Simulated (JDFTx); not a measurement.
**Geometry relaxation of Te (part 3 of 3)**

The same run, continued: Te (P3₁21, 3 atoms in the cell); Kohn-Sham DFT of a periodic cell, LDA, PseudoDojo-SR-LDA-0.4.1-standard, no spin polarisation (JDFTx 1.7.0 (patched build)); cutoff 1088.45 eV, 5×5×3 k-mesh, fermi-dirac of 0.05 eV. The structure derives from an entry of the Crystallography Open Database.

Geometry of the input (Å; fractional positions):
```
4.4540  0.0000  0.0000
-2.2270  3.8573  0.0000
0.0000  0.0000  5.9240
Te 0.7310  0.7310  0.0000
Te -0.0000  0.2690  0.6667
Te 0.2690  0.0000  0.3333
```

Log, continued
```
-------------------------------------
        F =     -280.3905360103966586

LatticeMinimize: Iter:   8  F: -280.390536010396659  |grad|_K:  5.033e-04  alpha:  1.000e+00  linmin:  1.215e-01

#--- Lowdin population analysis ---
# oxidation-state Te +0.047 +0.047 +0.047

-------- Electronic minimization -----------
Will mix electronic density at each iteration.
	FillingsUpdate:  mu: +0.368349445  nElectrons: 48.000000
	FillingsUpdate:  mu: +0.368300300  nElectrons: 48.000000
SCF: Cycle:  0   F: -280.390537594086140   dF: -3.503e-06   |Residual|: 3.180e-04   |deigs|: 2.472e-06
	FillingsUpdate:  mu: +0.368296185  nElectrons: 48.000000
SCF: Cycle:  1   F: -280.390537989049903   dF: -3.950e-07   |Residual|: 1.417e-04   |deigs|: 6.013e-06
	FillingsUpdate:  mu: +0.368294474  nElectrons: 48.000000
[... 3 further cycles ...]
SCF: Cycle:  5   F: -280.390538047448103   dF: -2.187e-10   |Residual|: 8.408e-07   |deigs|: 3.624e-07
	FillingsUpdate:  mu: +0.368293294  nElectrons: 48.000000
SCF: Cycle:  6   F: -280.390538047512678   dF: -6.457e-11   |Residual|: 4.003e-07   |deigs|: 1.612e-07
SCF: Converged (|Delta E|<1.000000e-09 for 2 iters).

Setting wave functions to eigenvectors of Hamiltonian
# Lattice vectors:
R =
[      8.12199     -4.06099            0  ]
[ -1.94605e-12      7.03385            0  ]
[            0            0      11.1398  ]
unit cell volume = 636.405

# Strain tensor in Cartesian coordinates:
[   -0.0350316 -2.30754e-13            0  ]
[ -2.31209e-13   -0.0350316            0  ]
[            0            0  -0.00490442  ]

# Stress tensor in Cartesian coordinates [Eh/a0^3]:
[   -2.518e-07            0            0  ]
[            0   -2.518e-07            0  ]
[            0            0 -3.49878e-06  ]

# Ionic positions in lattice coordinates:
ion Te   0.712513852224310   0.712513852224304   0.000000000000000 1
ion Te  -0.000000000000138   0.287486147775841   0.666666666666667 1
ion Te   0.287486147775828  -0.000000000000144   0.333333333333333 1

# Forces in Cartesian coordinates:
force Te  -0.000019975300579  -0.000034598235499  -0.000000000000000 1
force Te  -0.000019975300579   0.000034598235499   0.000000000000000 1
force Te   0.000039950601158  -0.000000000000000  -0.000000000000000 1

# Energy components:
   Eewald =     -182.0445164533945501
       EH =       76.7757020321783159
     Eloc =     -219.5993001194676708
      Enl =      -86.6780588574874713
      Exc =      -72.7879857770408023
 Exc_core =       33.5046758290615401
       KE =      170.4389531147771777
-------------------------------------
     Etot =     -280.3905302313735319
       TS =        0.0000078161391687
-------------------------------------
        F =     -280.3905380475126776

LatticeMinimize: Iter:   9  F: -280.390538047512678  |grad|_K:  2.629e-04  alpha:  1.000e+00  linmin: -1.585e-01

#--- Lowdin population analysis ---
# oxidation-state Te +0.047 +0.047 +0.047

-------- Electronic minimization -----------
Will mix electronic density at each iteration.
	FillingsUpdate:  mu: +0.368293294  nElectrons: 48.000000
	FillingsUpdate:  mu: +0.368060696  nElectrons: 48.000000
SCF: Cycle:  0   F: -280.390538872936474   dF: -4.690e-07   |Residual|: 9.085e-05   |deigs|: 3.126e-07
	FillingsUpdate:  mu: +0.368060412  nElectrons: 48.000000
SCF: Cycle:  1   F: -280.390538909999691   dF: -3.706e-08   |Residual|: 4.387e-05   |deigs|: 2.928e-06
	FillingsUpdate:  mu: +0.368060653  nElectrons: 48.000000
SCF: Cycle:  2   F: -280.390538915276977   dF: -5.277e-09   |Residual|: 1.646e-05   |deigs|: 4.044e-06
	FillingsUpdate:  mu: +0.368060511  nElectrons: 48.000000
SCF: Cycle:  3   F: -280.390538916047319   dF: -7.703e-10   |Residual|: 3.949e-06   |deigs|: 8.491e-07
	FillingsUpdate:  mu: +0.368060484  nElectrons: 48.000000
SCF: Cycle:  4   F: -280.390538916213302   dF: -1.660e-10   |Residual|: 1.913e-06   |deigs|: 2.137e-07
SCF: Converged (|Delta E|<1.000000e-09 for 2 iters).

Setting wave functions to eigenvectors of Hamiltonian
# Lattice vectors:
R =
[      8.12143     -4.06071            0  ]
[ -1.94949e-12      7.03336            0  ]
[            0            0      11.1455  ]
unit cell volume = 636.642

# Strain tensor in Cartesian coordinates:
[   -0.0350981 -2.31105e-13            0  ]
[ -2.31617e-13   -0.0350981            0  ]
[            0            0  -0.00439651  ]

# Stress tensor in Cartesian coordinates [Eh/a0^3]:
[  5.77042e-07            0            0  ]
[            0  5.77042e-07            0  ]
[            0            0 -1.64298e-06  ]

# Ionic positions in lattice coordinates:
ion Te   0.712447262930896   0.712447262930889   0.000000000000000 1
ion Te  -0.000000000000138   0.287552737069255   0.666666666666667 1
ion Te   0.287552737069243  -0.000000000000145   0.333333333333333 1

# Forces in Cartesian coordinates:
force Te   0.000010024668828   0.000017363235740   0.000000000000000 1
force Te   0.000010024668828  -0.000017363235740   0.000000000000000 1
force Te  -0.000020049337657   0.000000000000000   0.000000000000000 1

# Energy components:
   Eewald =     -182.0274963499667820
       EH =       76.7833198500909617
     Eloc =     -219.6232476636350839
      Enl =      -86.6783832842405388
      Exc =      -72.7874633032090514
 Exc_core =       33.5046758253006232
       KE =      170.4380638034799915
-------------------------------------
     Etot =     -280.3905311221799366
       TS =        0.0000077940333622
-------------------------------------
        F =     -280.3905389162133019

LatticeMinimize: Iter:  10  F: -280.390538916213302  |grad|_K:  1.369e-04  alpha:  1.000e+00  linmin: -4.410e-01

#--- Lowdin population analysis ---
# oxidation-state Te +0.047 +0.047 +0.047

-------- Electronic minimization -----------
Will mix electronic density at each iteration.
	FillingsUpdate:  mu: +0.368060484  nElectrons: 48.000000
	FillingsUpdate:  mu: +0.367962487  nElectrons: 48.000000
SCF: Cycle:  0   F: -280.390539173444154   dF: -9.123e-08   |Residual|: 2.060e-05   |deigs|: 1.383e-07
	FillingsUpdate:  mu: +0.367962888  nElectrons: 48.000000
SCF: Cycle:  1   F: -280.390539183649423   dF: -1.021e-08   |Residual|: 1.189e-05   |deigs|: 1.038e-06
	FillingsUpdate:  mu: +0.367963251  nElectrons: 48.000000
SCF: Cycle:  2   F: -280.390539185023101   dF: -1.374e-09   |Residual|: 4.309e-06   |deigs|: 1.659e-06
	FillingsUpdate:  mu: +0.367963348  nElectrons: 48.000000
SCF: Cycle:  3   F: -280.390539185261844   dF: -2.387e-10   |Residual|: 1.970e-06   |deigs|: 5.041e-07
	FillingsUpdate:  mu: +0.367963388  nElectrons: 48.000000
SCF: Cycle:  4   F: -280.390539185322950   dF: -6.111e-11   |Residual|: 6.489e-07   |deigs|: 2.730e-07
SCF: Converged (|Delta E|<1.000000e-09 for 2 iters).

Setting wave functions to eigenvectors of Hamiltonian
# Lattice vectors:
R =
[      8.12101      -4.0605            0  ]
[ -1.95204e-12        7.033            0  ]
[            0            0      11.1484  ]
unit cell volume = 636.743

# Strain tensor in Cartesian coordinates:
[   -0.0351475 -2.31486e-13            0  ]
[  -2.3192e-13   -0.0351475            0  ]
[            0            0  -0.00413697  ]

# Stress tensor in Cartesian coordinates [Eh/a0^3]:
[  8.25488e-07            0            0  ]
[            0  8.25488e-07            0  ]
[            0            0 -9.16485e-07  ]

# Ionic positions in lattice coordinates:
ion Te   0.712474254644859   0.712474254644853   0.000000000000000 1
ion Te  -0.000000000000138   0.287525745355292   0.666666666666667 1
ion Te   0.287525745355279  -0.000000000000144   0.333333333333333 1

# Forces in Cartesian coordinates:
force Te   0.000010049891248   0.000017406922252   0.000000000000000 1
force Te   0.000010049891248  -0.000017406922252   0.000000000000000 1
force Te  -0.000020099782496   0.000000000000000  -0.000000000000000 1

# Energy components:
   Eewald =     -182.0185111108612830
       EH =       76.7881808167938829
     Eloc =     -219.6368634475876149
      Enl =      -86.6784785108909830
      Exc =      -72.7872821749100325
 Exc_core =       33.5046758238951909
       KE =      170.4377471245253162
-------------------------------------
     Etot =     -280.3905314790355305
       TS =        0.0000077062874143
-------------------------------------
        F =     -280.3905391853229503

LatticeMinimize: Iter:  11  F: -280.390539185322950  |grad|_K:  1.126e-04  alpha:  1.000e+00  linmin: -4.970e-01
LatticeMinimize: Converged (|Delta F|<1.000000e-06 for 2 iters).

#--- Lowdin population analysis ---
# oxidation-state Te +0.047 +0.047 +0.047

Dumping 'run.eigStats' ...
	eMin: -1.007567 at state 1 ( [ +0.000000 +0.000000 +0.333333 ] spin 0 )
	HOMO: +0.354972 at state 11 ( [ +0.200000 +0.400000 +0.333333 ] spin 0 )
	mu  : +0.367963
	LUMO: +0.378170 at state 1 ( [ +0.000000 +0.000000 +0.333333 ] spin 0 )
	eMax: +0.706744 at state 10 ( [ +0.200000 +0.400000 +0.000000 ] spin 0 )
	HOMO-LUMO gap: +0.023198
	Optical gap  : +0.032680 at state 11 ( [ +0.200000 +0.400000 +0.333333 ] spin 0 )
Done!
```

Trajectory as extended XYZ (Å, eV, eV/Å), 12 frames, from step=0 to step=11
```
3
Lattice="4.4540 0.0000 0.0000 -2.2270 3.8573 0.0000 0.0000 0.0000 5.9240" Properties=species:S:1:pos:R:3:forces:R:3 step=0 energy=-7629.75304
Te    1.6279    2.8197    0.0000   -0.0567  -0.0982   0.0000
Te   -0.5991    1.0376    3.9493   -0.0567   0.0982   0.0000
Te    1.1981    0.0000    1.9747    0.1134   0.0000   0.0000
3
Lattice="4.4373 -0.0000 0.0000 -2.2186 3.8428 0.0000 0.0000 0.0000 5.9011" Properties=species:S:1:pos:R:3:forces:R:3 step=1 energy=-7629.76774
Te    1.6178    2.8020    0.0000   -0.0620  -0.1074   0.0000
Te   -0.6009    1.0408    3.9341   -0.0620   0.1074   0.0000
Te    1.2018    0.0000    1.9670    0.1241   0.0000   0.0000
3
Lattice="4.3684 -0.0000 0.0000 -2.1842 3.7831 0.0000 0.0000 0.0000 5.8275" Properties=species:S:1:pos:R:3:forces:R:3 step=2 energy=-7629.80725
Te    1.5666    2.7134    0.0000   -0.0181  -0.0314   0.0000
Te   -0.6176    1.0697    3.8850   -0.0181   0.0314   0.0000
Te    1.2352    0.0000    1.9425    0.0363   0.0000   0.0000
3
Lattice="4.3350 -0.0000 0.0000 -2.1675 3.7543 0.0000 0.0000 0.0000 5.8458" Properties=species:S:1:pos:R:3:forces:R:3 step=3 energy=-7629.81278
Te    1.5456    2.6770    0.0000    0.0050   0.0086   0.0000
Te   -0.6220    1.0773    3.8972    0.0050  -0.0086   0.0000
Te    1.2439    0.0000    1.9486   -0.0100   0.0000   0.0000
3
Lattice="4.3100 -0.0000 0.0000 -2.1550 3.7326 0.0000 0.0000 0.0000 5.8549" Properties=species:S:1:pos:R:3:forces:R:3 step=4 energy=-7629.81365
Te    1.5383    2.6644    0.0000   -0.0193  -0.0335   0.0000
Te   -0.6167    1.0682    3.9033   -0.0193   0.0335   0.0000
Te    1.2334    0.0000    1.9516    0.0386   0.0000   0.0000
3
Lattice="4.2976 -0.0000 0.0000 -2.1488 3.7218 0.0000 0.0000 0.0000 5.8778" Properties=species:S:1:pos:R:3:forces:R:3 step=5 energy=-7629.81483
Te    1.5295    2.6493    0.0000   -0.0004  -0.0007   0.0000
Te   -0.6192    1.0726    3.9185   -0.0004   0.0007   0.0000
Te    1.2385    0.0000    1.9593    0.0008   0.0000   0.0000
3
Lattice="4.3009 -0.0000 0.0000 -2.1504 3.7247 0.0000 0.0000 0.0000 5.8926" Properties=species:S:1:pos:R:3:forces:R:3 step=6 energy=-7629.81513
Te    1.5307    2.6512    0.0000    0.0071   0.0124   0.0000
Te   -0.6198    1.0735    3.9284    0.0071  -0.0124   0.0000
Te    1.2396    0.0000    1.9642   -0.0143   0.0000   0.0000
3
Lattice="4.3023 -0.0000 0.0000 -2.1511 3.7259 0.0000 0.0000 0.0000 5.8928" Properties=species:S:1:pos:R:3:forces:R:3 step=7 energy=-7629.81513
Te    1.5317    2.6530    0.0000    0.0057   0.0100   0.0000
Te   -0.6194    1.0728    3.9285    0.0057  -0.0100   0.0000
Te    1.2388    0.0000    1.9643   -0.0115   0.0000   0.0000
3
Lattice="4.2990 -0.0000 0.0000 -2.1495 3.7230 0.0000 0.0000 0.0000 5.8918" Properties=species:S:1:pos:R:3:forces:R:3 step=8 energy=-7629.81518
Te    1.5321    2.6537    0.0000   -0.0042  -0.0073   0.0000
Te   -0.6174    1.0693    3.9278   -0.0042   0.0073   0.0000
Te    1.2347    0.0000    1.9639    0.0085   0.0000   0.0000
3
Lattice="4.2980 -0.0000 0.0000 -2.1490 3.7222 0.0000 0.0000 0.0000 5.8949" Properties=species:S:1:pos:R:3:forces:R:3 step=9 energy=-7629.81523
Te    1.5312    2.6521    0.0000   -0.0010  -0.0018   0.0000
Te   -0.6178    1.0701    3.9300   -0.0010   0.0018   0.0000
Te    1.2356    0.0000    1.9650    0.0021   0.0000   0.0000
3
Lattice="4.2977 -0.0000 0.0000 -2.1488 3.7219 0.0000 0.0000 0.0000 5.8979" Properties=species:S:1:pos:R:3:forces:R:3 step=10 energy=-7629.81525
Te    1.5309    2.6517    0.0000    0.0005   0.0009   0.0000
Te   -0.6179    1.0702    3.9320    0.0005  -0.0009   0.0000
Te    1.2358    0.0000    1.9660   -0.0010   0.0000   0.0000
3
Lattice="4.2975 -0.0000 0.0000 -2.1487 3.7217 0.0000 0.0000 0.0000 5.8995" Properties=species:S:1:pos:R:3:forces:R:3 step=11 energy=-7629.81526
Te    1.5309    2.6516    0.0000    0.0005   0.0009   0.0000
Te   -0.6178    1.0701    3.9330    0.0005  -0.0009   0.0000
Te    1.2356    0.0000    1.9665   -0.0010   0.0000   0.0000
```

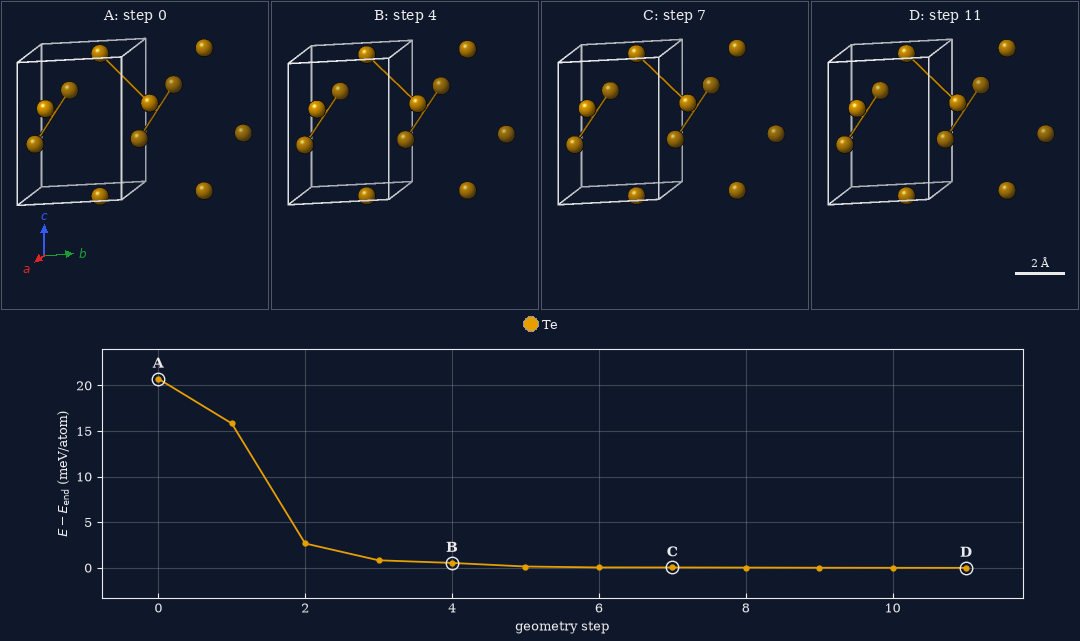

Figure 1. Frames of the relaxation (ball-and-stick view of the cell of the calculation, repeated 1 × 2 × 1, seen slightly off an axis) above the curves, on which the letters mark them (steps are counted from 0).

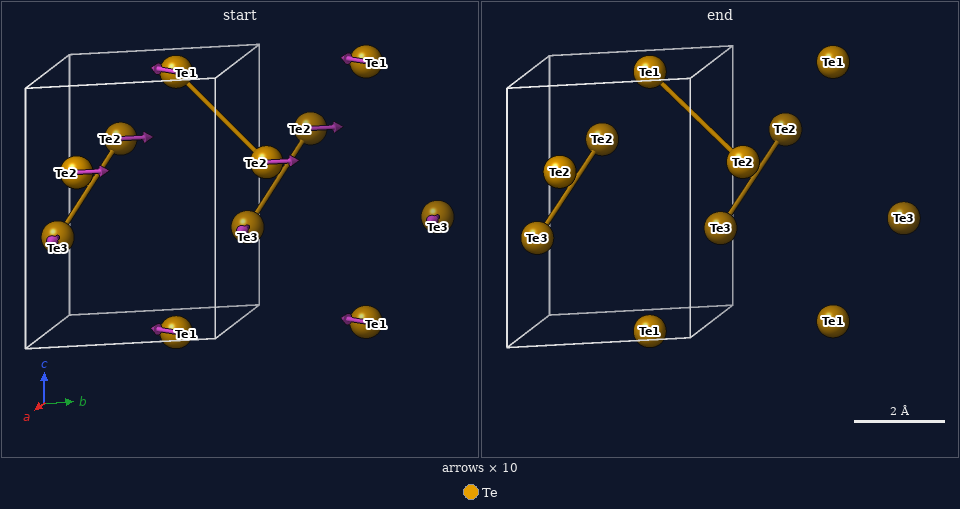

Figure 2. Before (left) and after (right) the relaxation, at one scale (ball-and-stick view of the cell of the calculation, repeated 1 × 2 × 1, seen slightly off an axis). The pink arrows give the displacements (without the part carried along by the change of the cell), magnified 10 times. The largest moves relative to the cell, 0.080 Å, are those of Te1, Te2 and Te3. The volume changes by −7.3 %, with a = b 4.454 → 4.297 Å (−3.5 %), c 5.924 → 5.899 Å (−0.4 %). Distances before and after: Te1–Te2 2.865 → 2.906 Å. The space group stays P3_121 (No. 152). The energy falls by 20.7 meV per atom in 11 geometry steps. Largest force component: 0.11 eV/Å at the start, 0.001 eV/Å at the end. (Atoms are counted from 1 in the order of the input.)

Summary

```json
{"quantity": "outcome", "value": "converged"}
{"quantity": "space group (tolerance 0.01 Å)", "value": "P3₁21 (152)"}
{"quantity": "electrons treated", "value": "48"}
{"quantity": "free energy", "value": "−7629.8153 eV"}
{"quantity": "Fermi energy", "value": "10.013 eV"}
{"quantity": "gap on the k-point mesh", "value": "0.63 eV"}
{"quantity": "pressure", "value": "−0.01 GPa"}
{"quantity": "final volume", "value": "94.36 Å³"}
{"quantity": "largest force (length of the vector) at the end", "value": "0.001 eV/Å"}
{"quantity": "final cell", "value": "a = 4.297 Å, b = 4.297 Å, c = 5.899 Å, α = 90.00°, β = 90.00°, γ = 120.00°"}
```

Points of doubt noted for this run: coarse mesh.

Hardware: 2 threads of Intel Xeon Platinum 8488C (Sapphire Rapids). The host was shared with other jobs.
